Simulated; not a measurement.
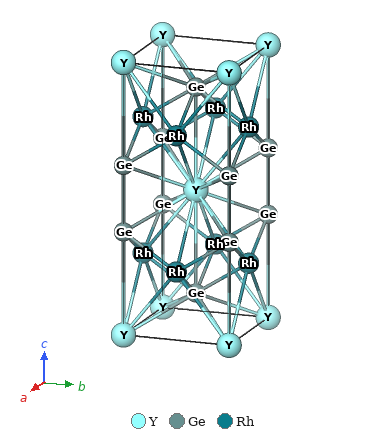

Drawn in the ball-and-stick manner and seen slightly off an axis. The wireframe shows the conventional unit cell. Cell: a = 4.11 Å, b = 4.11 Å, c = 10.31 Å, α = 90.00°, β = 90.00°, γ = 90.00°.

The structure comes from a structure as deposited in the Crystallography Open Database. Earlier steps of the study may have refined or changed the cell and positions. A calculation with the program used it as input.

### Notes on the structure:

The solid is YGe2Rh2. The structure has I4/mmm (No. 139) symmetry and a body-centred tetragonal lattice. Prototype: ThCr₂Si₂ type. The cell has 10 atoms, namely 2 Y, 4 Ge, 4 Rh. Y bonds to ten Ge and eight Rh (about 3.2 to 3.9 Å to Ge, 3.3 Å to Rh). Each Ge atom is coordinated by five Y, four Rh and one Ge (about 3.2 to 3.9 Å to Y, 2.4 Å to Rh, 2.5 Å to Ge). Not all metal-metal contacts are counted. The bonds build a three-dimensional framework.

Level of theory and settings: DFT r2SCAN, scalar-relativistic, plane waves, PAW, plane-wave cutoff 500 eV, k-points about 0.18 Å⁻¹ apart, Gaussian smearing of 0.1 eV, no spin polarisation.

### What is the band gap, if any?

A metal: bands cross the Fermi level.

### What charge does Bader's analysis assign to each element?

Y +1.77 e; Ge -0.18 e; Rh -0.70 e.

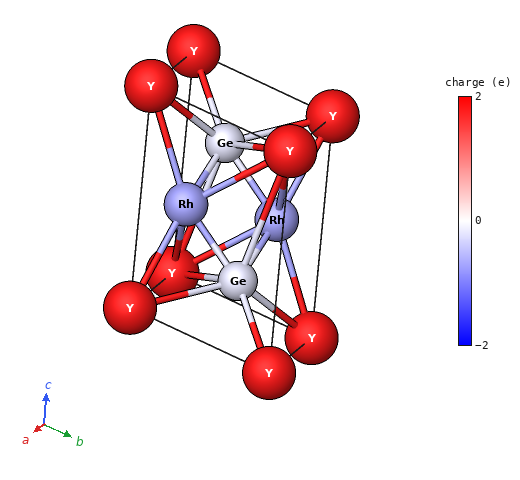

The atoms coloured by those charges. The run's cell of 5 atoms is drawn in a reduced setting, so axes and origin can differ from the first picture.

### Has the structure come to rest?

Yes. All forces vanish to within 0.01 eV/Å. The pressure is 0.0 GPa, close to zero.

Timing: the r2SCAN single point behind this (5 atoms in its input) took 4.9 min on one thread of Arm Neoverse V2. Command: `dft run input.yaml --threads 1 --pin off --max-ram 2560MiB --backend cpu --events-out ev --progress --plain --runs-dir out`. The host was shared, and the program was a development build.
